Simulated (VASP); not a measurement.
# Optical-spectrum calculation of CoSi (part 4 of 5)

CoSi (P2₁3, 8 atoms in the cell); Kohn-Sham DFT of a periodic cell, PBE, VASP PAW PBE potentials, recommended, spin-polarised (VASP 6.6.1); cutoff 520 eV, 5×5×5 k-mesh, Gaussian smearing of 0.02 eV, collinear spins. The structure derives from an entry of the Crystallography Open Database.

Geometry of the input (Å; fractional positions):
```
4.4380  0.0000  0.0000
0.0000  4.4380  0.0000
0.0000  0.0000  4.4380
Co 0.8600  0.6400  0.3600
Co 0.6400  0.3600  0.8600
Co 0.3600  0.8600  0.6400
Co 0.1400  0.1400  0.1400
Si 0.1570  0.3430  0.6570
Si 0.3430  0.6570  0.1570
Si 0.6570  0.1570  0.3430
Si 0.8430  0.8430  0.8430
```

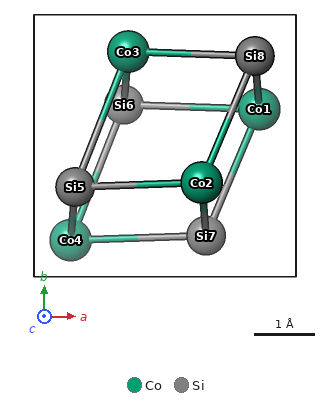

Fig. 1: The structure as given in the input (ball-and-stick view of the cell of the calculation, along the c axis; atoms are numbered from 1 in the order of the input).

**Parts of OUTCAR, continued**
```
  frequency dependent IMAGINARY DIELECTRIC FUNCTION (independent particle, no local field effects) current-current
     E(ev)      X         Y         Z        XY        YZ        ZX
  --------------------------------------------------------------------------------------------------------------
     0.00000   415.21928   415.21928   415.21928     0.00000    -0.00000    -0.00000
     0.50270    53.17005    53.17005    53.17005     0.00000    -0.00000     0.00000
     1.00540    23.84176    23.84176    23.84176     0.00000     0.00000    -0.00000
     1.50810    16.73517    16.73517    16.73517    -0.00000     0.00000     0.00000
     2.01079    17.12597    17.12597    17.12597    -0.00000     0.00000     0.00000
     2.51349    15.22574    15.22574    15.22574    -0.00000     0.00000    -0.00000
     3.01619    10.58582    10.58582    10.58582     0.00000     0.00000    -0.00000
     3.51889    12.06867    12.06867    12.06867     0.00000     0.00000    -0.00000
     4.02159    13.30553    13.30553    13.30553     0.00000     0.00000    -0.00000
     4.52429    12.83334    12.83334    12.83334     0.00000     0.00000    -0.00000
     5.02699    16.00290    16.00290    16.00290     0.00000    -0.00000    -0.00000
     5.52968    15.53770    15.53770    15.53770    -0.00000     0.00000    -0.00000
     6.03238    17.92375    17.92375    17.92375    -0.00000     0.00000    -0.00000
     6.53508    14.97249    14.97249    14.97249     0.00000     0.00000     0.00000
     7.03778    11.68495    11.68495    11.68495     0.00000    -0.00000    -0.00000
     7.54048     9.14782     9.14782     9.14782    -0.00000    -0.00000     0.00000
     8.04318     7.02535     7.02535     7.02535    -0.00000    -0.00000     0.00000
     8.54588     6.09059     6.09059     6.09059    -0.00000     0.00000    -0.00000
     9.04857     4.47701     4.47701     4.47701    -0.00000    -0.00000    -0.00000
     9.55127     4.07780     4.07780     4.07780    -0.00000    -0.00000    -0.00000
    10.05397     3.38993     3.38993     3.38993     0.00000    -0.00000    -0.00000
    10.55667     3.02135     3.02135     3.02135     0.00000     0.00000    -0.00000
    11.05937     2.73567     2.73567     2.73567     0.00000     0.00000     0.00000
    11.56207     2.26161     2.26161     2.26161     0.00000     0.00000     0.00000
    12.06477     2.06000     2.06000     2.06000     0.00000     0.00000    -0.00000
    12.56746     2.11751     2.11751     2.11751     0.00000     0.00000    -0.00000
    13.07016     1.78914     1.78914     1.78914     0.00000    -0.00000    -0.00000
    13.57286     1.55032     1.55032     1.55032     0.00000     0.00000     0.00000
    14.07556     1.23882     1.23882     1.23882    -0.00000    -0.00000     0.00000
    14.57826     1.10482     1.10482     1.10482    -0.00000    -0.00000     0.00000
    15.08096     1.02086     1.02086     1.02086     0.00000     0.00000     0.00000
    15.58366     0.78800     0.78800     0.78800    -0.00000     0.00000     0.00000
    16.08636     0.79895     0.79895     0.79895    -0.00000     0.00000    -0.00000
    16.58905     0.72964     0.72964     0.72964    -0.00000     0.00000     0.00000
    17.09175     0.60643     0.60643     0.60643    -0.00000    -0.00000    -0.00000
    17.59445     0.56983     0.56983     0.56983    -0.00000    -0.00000    -0.00000
    18.09715     0.57983     0.57983     0.57983    -0.00000     0.00000     0.00000
    18.59985     0.54670     0.54670     0.54670    -0.00000    -0.00000    -0.00000
    19.10255     0.43957     0.43957     0.43957    -0.00000    -0.00000     0.00000
    19.60525     0.46566     0.46566     0.46566     0.00000     0.00000     0.00000
    20.10794     0.37926     0.37926     0.37926    -0.00000    -0.00000    -0.00000
    20.61064     0.36782     0.36782     0.36782    -0.00000     0.00000     0.00000
    21.11334     0.37225     0.37225     0.37225    -0.00000    -0.00000    -0.00000
    21.61604     0.36108     0.36108     0.36108    -0.00000    -0.00000    -0.00000
    22.11874     0.37113     0.37113     0.37113    -0.00000     0.00000    -0.00000
    22.62144     0.34184     0.34184     0.34184     0.00000    -0.00000    -0.00000
    23.12414     0.30249     0.30249     0.30249    -0.00000     0.00000     0.00000
    23.62683     0.35066     0.35066     0.35066    -0.00000    -0.00000    -0.00000
    24.12953     0.30537     0.30537     0.30537     0.00000     0.00000    -0.00000
    24.63223     0.28321     0.28321     0.28321    -0.00000     0.00000     0.00000
    25.13493     0.25692     0.25692     0.25692     0.00000     0.00000     0.00000
    25.63763     0.25104     0.25104     0.25104     0.00000     0.00000    -0.00000
    26.14033     0.29149     0.29149     0.29149    -0.00000     0.00000     0.00000
    26.64303     0.23907     0.23907     0.23907    -0.00000    -0.00000     0.00000
    27.14572     0.21653     0.21653     0.21653    -0.00000     0.00000     0.00000
    27.64842     0.24568     0.24568     0.24568     0.00000     0.00000     0.00000
    28.15112     0.17773     0.17773     0.17773     0.00000    -0.00000    -0.00000
    28.65382     0.15615     0.15615     0.15615    -0.00000     0.00000    -0.00000
    29.15652     0.13315     0.13315     0.13315    -0.00000     0.00000    -0.00000
    29.65922     0.09566     0.09566     0.09566    -0.00000     0.00000    -0.00000
    30.16192     0.07915     0.07915     0.07915    -0.00000     0.00000     0.00000
    30.66461     0.04971     0.04971     0.04971    -0.00000    -0.00000    -0.00000
    31.16731     0.04378     0.04378     0.04378    -0.00000     0.00000    -0.00000
    31.67001     0.02849     0.02849     0.02849     0.00000     0.00000     0.00000
    32.17271     0.01969     0.01969     0.01969    -0.00000    -0.00000    -0.00000
    32.67541     0.01436     0.01436     0.01436    -0.00000    -0.00000    -0.00000
    33.17811     0.01250     0.01250     0.01250    -0.00000    -0.00000    -0.00000
    33.68081     0.01085     0.01085     0.01085    -0.00000     0.00000    -0.00000
    34.18350     0.01011     0.01011     0.01011    -0.00000     0.00000    -0.00000
    34.68620     0.00795     0.00795     0.00795    -0.00000     0.00000     0.00000
    35.18890     0.00894     0.00894     0.00894    -0.00000     0.00000    -0.00000
    35.69160     0.00539     0.00539     0.00539    -0.00000    -0.00000    -0.00000
    36.19430     0.00493     0.00493     0.00493    -0.00000     0.00000    -0.00000
    36.69700     0.00483     0.00483     0.00483    -0.00000     0.00000    -0.00000
    37.19970     0.00473     0.00473     0.00473    -0.00000    -0.00000    -0.00000
    37.70239     0.00411     0.00411     0.00411    -0.00000    -0.00000    -0.00000
    38.20509     0.00378     0.00378     0.00378    -0.00000     0.00000    -0.00000
    38.70779     0.00198     0.00198     0.00198    -0.00000     0.00000    -0.00000
    39.21049     0.00232     0.00232     0.00232    -0.00000    -0.00000    -0.00000
    39.71319     0.00096     0.00096     0.00096    -0.00000    -0.00000    -0.00000
    40.21589     0.00074     0.00074     0.00074    -0.00000    -0.00000    -0.00000
    40.71859     0.00048     0.00048     0.00048    -0.00000    -0.00000    -0.00000
    41.22128     0.00027     0.00027     0.00027    -0.00000     0.00000    -0.00000
    41.72398     0.00023     0.00023     0.00023    -0.00000     0.00000    -0.00000
    42.22668     0.00020     0.00020     0.00020    -0.00000     0.00000    -0.00000
    42.72938     0.00018     0.00018     0.00018    -0.00000     0.00000    -0.00000
    43.23208     0.00017     0.00017     0.00017    -0.00000     0.00000    -0.00000
    43.73478     0.00015     0.00015     0.00015    -0.00000     0.00000    -0.00000
    44.23748     0.00014     0.00014     0.00014    -0.00000     0.00000    -0.00000
    44.74017     0.00013     0.00013     0.00013    -0.00000     0.00000    -0.00000
    45.24287     0.00012     0.00012     0.00012    -0.00000     0.00000    -0.00000
    45.74557     0.00011     0.00011     0.00011    -0.00000     0.00000    -0.00000
    46.24827     0.00010     0.00010     0.00010    -0.00000     0.00000    -0.00000
    46.75097     0.00010     0.00010     0.00010    -0.00000     0.00000    -0.00000
    47.25367     0.00009     0.00009     0.00009    -0.00000     0.00000    -0.00000
    47.75637     0.00008     0.00008     0.00008    -0.00000     0.00000    -0.00000
    48.25907     0.00008     0.00008     0.00008    -0.00000     0.00000    -0.00000
    48.76176     0.00007     0.00007     0.00007    -0.00000     0.00000    -0.00000
    49.26446     0.00007     0.00007     0.00007    -0.00000     0.00000    -0.00000
    49.76716     0.00006     0.00006     0.00006    -0.00000     0.00000    -0.00000

  frequency dependent      REAL DIELECTRIC FUNCTION (independent particle, no local field effects) current-current
     E(ev)        X           Y           Z          XY          YZ          ZX
  --------------------------------------------------------------------------------------------------------------
     0.00000    47.89358    47.89358    47.89358     0.00000     0.00000     0.00000
     0.50270    41.49089    41.49089    41.49089     0.00000     0.00000     0.00000
     1.00540     6.59768     6.59768     6.59768    -0.00000     0.00000    -0.00000
     1.50810    14.19227    14.19227    14.19227    -0.00000     0.00000     0.00000
     2.01079    10.54732    10.54732    10.54732    -0.00000     0.00000    -0.00000
     2.51349     6.41138     6.41138     6.41138     0.00000     0.00000    -0.00000
     3.01619     7.28610     7.28610     7.28610     0.00000     0.00000    -0.00000
     3.51889     7.67243     7.67243     7.67243    -0.00000    -0.00000    -0.00000
     4.02159     7.89474     7.89474     7.89474    -0.00000     0.00000    -0.00000
     4.52429     7.76506     7.76506     7.76506    -0.00000    -0.00000    -0.00000
     5.02699     5.98833     5.98833     5.98833    -0.00000     0.00000    -0.00000
     5.52968     2.58206     2.58206     2.58206     0.00000    -0.00000     0.00000
     6.03238     3.00235     3.00235     3.00235    -0.00000     0.00000    -0.00000
     6.53508    -4.22530    -4.22530    -4.22530     0.00000    -0.00000    -0.00000
     7.03778    -6.07614    -6.07614    -6.07614    -0.00000    -0.00000     0.00000
     7.54048    -5.41550    -5.41550    -5.41550    -0.00000    -0.00000    -0.00000
     8.04318    -5.56028    -5.56028    -5.56028    -0.00000     0.00000     0.00000
     8.54588    -5.65393    -5.65393    -5.65393    -0.00000     0.00000    -0.00000
     9.04857    -4.69046    -4.69046    -4.69046     0.00000    -0.00000    -0.00000
     9.55127    -3.58537    -3.58537    -3.58537     0.00000     0.00000    -0.00000
    10.05397    -3.59759    -3.59759    -3.59759    -0.00000    -0.00000     0.00000
    10.55667    -2.74159    -2.74159    -2.74159    -0.00000     0.00000     0.00000
    11.05937    -2.77973    -2.77973    -2.77973    -0.00000    -0.00000    -0.00000
    11.56207    -2.67375    -2.67375    -2.67375     0.00000     0.00000    -0.00000
    12.06477    -2.21180    -2.21180    -2.21180     0.00000    -0.00000     0.00000
    12.56746    -1.95418    -1.95418    -1.95418    -0.00000    -0.00000     0.00000
    13.07016    -2.15821    -2.15821    -2.15821    -0.00000    -0.00000     0.00000
    13.57286    -2.02915    -2.02915    -2.02915    -0.00000     0.00000     0.00000
    14.07556    -1.85985    -1.85985    -1.85985    -0.00000    -0.00000     0.00000
    14.57826    -1.68648    -1.68648    -1.68648    -0.00000     0.00000     0.00000
    15.08096    -1.40612    -1.40612    -1.40612    -0.00000     0.00000     0.00000
    15.58366    -1.29711    -1.29711    -1.29711    -0.00000    -0.00000     0.00000
    16.08636    -1.09351    -1.09351    -1.09351    -0.00000    -0.00000     0.00000
    16.58905    -0.95485    -0.95485    -0.95485    -0.00000    -0.00000    -0.00000
    17.09175    -0.88652    -0.88652    -0.88652    -0.00000    -0.00000    -0.00000
    17.59445    -0.61625    -0.61625    -0.61625    -0.00000    -0.00000     0.00000
    18.09715    -0.63776    -0.63776    -0.63776     0.00000     0.00000     0.00000
    18.59985    -0.60050    -0.60050    -0.60050    -0.00000    -0.00000     0.00000
    19.10255    -0.44508    -0.44508    -0.44508    -0.00000     0.00000     0.00000
    19.60525    -0.40801    -0.40801    -0.40801    -0.00000     0.00000     0.00000
    20.10794    -0.31536    -0.31536    -0.31536    -0.00000    -0.00000    -0.00000
    20.61064    -0.25609    -0.25609    -0.25609     0.00000    -0.00000    -0.00000
    21.11334    -0.20030    -0.20030    -0.20030    -0.00000    -0.00000     0.00000
    21.61604    -0.13171    -0.13171    -0.13171    -0.00000     0.00000     0.00000
    22.11874    -0.08311    -0.08311    -0.08311    -0.00000     0.00000     0.00000
    22.62144    -0.11645    -0.11645    -0.11645    -0.00000     0.00000     0.00000
    23.12414    -0.04711    -0.04711    -0.04711    -0.00000     0.00000     0.00000
    23.62683     0.01739     0.01739     0.01739     0.00000     0.00000    -0.00000
    24.12953     0.02364     0.02364     0.02364    -0.00000     0.00000     0.00000
    24.63223     0.06649     0.06649     0.06649    -0.00000    -0.00000     0.00000
    25.13493     0.10934     0.10934     0.10934    -0.00000    -0.00000    -0.00000
    25.63763     0.16154     0.16154     0.16154    -0.00000    -0.00000     0.00000
    26.14033     0.13901     0.13901     0.13901    -0.00000    -0.00000    -0.00000
    26.64303     0.13383     0.13383     0.13383    -0.00000    -0.00000    -0.00000
    27.14572     0.17964     0.17964     0.17964    -0.00000    -0.00000     0.00000
    27.64842     0.17836     0.17836     0.17836    -0.00000     0.00000    -0.00000
    28.15112     0.17560     0.17560     0.17560    -0.00000     0.00000    -0.00000
    28.65382     0.20463     0.20463     0.20463    -0.00000    -0.00000     0.00000
    29.15652     0.21867     0.21867     0.21867    -0.00000    -0.00000     0.00000
    29.65922     0.23763     0.23763     0.23763    -0.00000    -0.00000     0.00000
    30.16192     0.27299     0.27299     0.27299    -0.00000    -0.00000     0.00000
    30.66461     0.30312     0.30312     0.30312    -0.00000    -0.00000     0.00000
    31.16731     0.34108     0.34108     0.34108    -0.00000    -0.00000     0.00000
    31.67001     0.37129     0.37129     0.37129    -0.00000    -0.00000     0.00000
    32.17271     0.39751     0.39751     0.39751    -0.00000    -0.00000     0.00000
    32.67541     0.42550     0.42550     0.42550    -0.00000    -0.00000     0.00000
    33.17811     0.45090     0.45090     0.45090    -0.00000    -0.00000     0.00000
    33.68081     0.47159     0.47159     0.47159    -0.00000    -0.00000     0.00000
    34.18350     0.49309     0.49309     0.49309    -0.00000    -0.00000     0.00000
    34.68620     0.51085     0.51085     0.51085    -0.00000    -0.00000     0.00000
    35.18890     0.53058     0.53058     0.53058    -0.00000    -0.00000     0.00000
    35.69160     0.54422     0.54422     0.54422    -0.00000    -0.00000     0.00000
    36.19430     0.56125     0.56125     0.56125    -0.00000    -0.00000     0.00000
    36.69700     0.57484     0.57484     0.57484    -0.00000    -0.00000     0.00000
    37.19970     0.58847     0.58847     0.58847    -0.00000    -0.00000     0.00000
    37.70239     0.60119     0.60119     0.60119    -0.00000    -0.00000     0.00000
    38.20509     0.61402     0.61402     0.61402    -0.00000    -0.00000     0.00000
    38.70779     0.62485     0.62485     0.62485    -0.00000    -0.00000     0.00000
    39.21049     0.63588     0.63588     0.63588    -0.00000    -0.00000     0.00000
    39.71319     0.64675     0.64675     0.64675    -0.00000    -0.00000     0.00000
    40.21589     0.65717     0.65717     0.65717    -0.00000    -0.00000     0.00000
    40.71859     0.66677     0.66677     0.66677    -0.00000    -0.00000     0.00000
    41.22128     0.67642     0.67642     0.67642    -0.00000    -0.00000     0.00000
    41.72398     0.68540     0.68540     0.68540    -0.00000    -0.00000     0.00000
    42.22668     0.69391     0.69391     0.69391    -0.00000    -0.00000     0.00000
    42.72938     0.70203     0.70203     0.70203    -0.00000    -0.00000     0.00000
    43.23208     0.70978     0.70978     0.70978    -0.00000    -0.00000     0.00000
    43.73478     0.71720     0.71720     0.71720    -0.00000    -0.00000     0.00000
    44.23748     0.72431     0.72431     0.72431    -0.00000    -0.00000     0.00000
    44.74017     0.73114     0.73114     0.73114    -0.00000    -0.00000     0.00000
    45.24287     0.73769     0.73769     0.73769    -0.00000    -0.00000     0.00000
    45.74557     0.74399     0.74399     0.74399    -0.00000    -0.00000     0.00000
    46.24827     0.75006     0.75006     0.75006    -0.00000    -0.00000     0.00000
    46.75097     0.75589     0.75589     0.75589    -0.00000    -0.00000     0.00000
    47.25367     0.76152     0.76152     0.76152    -0.00000    -0.00000     0.00000
    47.75637     0.76694     0.76694     0.76694    -0.00000    -0.00000     0.00000
    48.25907     0.77216     0.77216     0.77216    -0.00000    -0.00000     0.00000
    48.76176     0.77721     0.77721     0.77721    -0.00000    -0.00000     0.00000
    49.26446     0.78208     0.78208     0.78208    -0.00000    -0.00000     0.00000
    49.76716     0.78679     0.78679     0.78679    -0.00000    -0.00000     0.00000

 total charge

# of ion       s       p       d       tot
------------------------------------------
    1        0.434   0.616   7.565   8.614
    2        0.434   0.616   7.565   8.614
    3        0.434   0.616   7.565   8.614
    4        0.434   0.616   7.565   8.614
    5        0.728   0.882   0.000   1.609
    6        0.728   0.882   0.000   1.609
    7        0.728   0.882   0.000   1.609
    8        0.728   0.882   0.000   1.609
--------------------------------------------------
tot          4.646   5.989  30.259  40.894

 magnetization (x)

# of ion       s       p       d       tot
------------------------------------------
    1        0.000   0.000  -0.000  -0.000
    2        0.000   0.000  -0.000  -0.000
    3        0.000   0.000  -0.000  -0.000
    4        0.000   0.000  -0.000  -0.000
    5        0.000   0.000   0.000   0.000
    6        0.000   0.000   0.000   0.000
    7        0.000   0.000   0.000   0.000
    8        0.000   0.000   0.000   0.000
--------------------------------------------------
tot          0.000   0.000  -0.000  -0.000
```

**CONTCAR**
```
CoSi
   1.00000000000000
     4.4379999999999997    0.0000000000000000    0.0000000000000000
     0.0000000000000000    4.4379999999999997    0.0000000000000000
     0.0000000000000000    0.0000000000000000    4.4379999999999997
  Co              Si
     4     4
Direct
     0.8599999999999994    0.6400000000000006    0.3599999999999994
     0.6400000000000006    0.3599999999999994    0.8599999999999994
     0.3599999999999994    0.8599999999999994    0.6400000000000006
     0.1400000000000006    0.1400000000000006    0.1400000000000006
     0.1569999999999965    0.3430000000000035    0.6569999999999965
     0.3430000000000035    0.6569999999999965    0.1569999999999965
     0.6569999999999965    0.1569999999999965    0.3430000000000035
     0.8430000000000035    0.8430000000000035    0.8430000000000035

  0.00000000E+00  0.00000000E+00  0.00000000E+00
  0.00000000E+00  0.00000000E+00  0.00000000E+00
  0.00000000E+00  0.00000000E+00  0.00000000E+00
  0.00000000E+00  0.00000000E+00  0.00000000E+00
  0.00000000E+00  0.00000000E+00  0.00000000E+00
  0.00000000E+00  0.00000000E+00  0.00000000E+00
  0.00000000E+00  0.00000000E+00  0.00000000E+00
  0.00000000E+00  0.00000000E+00  0.00000000E+00
```

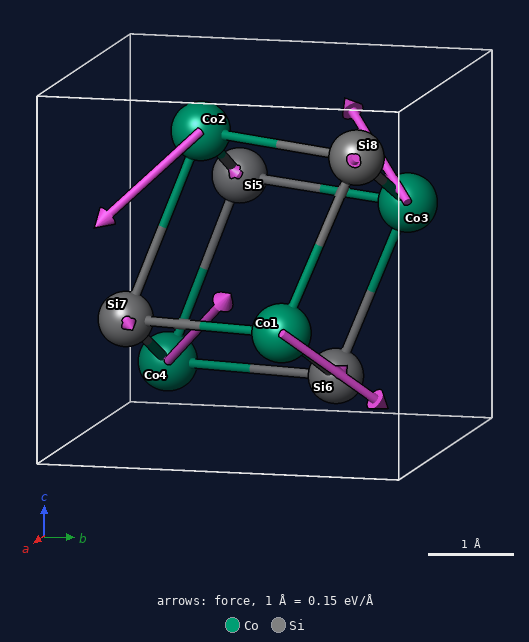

Fig. 2: Forces on the atoms as pink arrows (ball-and-stick view of the cell of the calculation, seen slightly off an axis; atoms are numbered from 1 in the order of the input). The largest act on all 4 Co atoms (0.27 eV/Å). The geometry is not a stationary point of this energy.

The VASP run behind this (8 atoms in its input) took 2 min of wall time on one MPI rank of Intel Xeon Platinum 8488C (Sapphire Rapids). The command was `mpirun -np 1 vasp_std > vasp.out`. The host was shared with other jobs, which can slow a run.
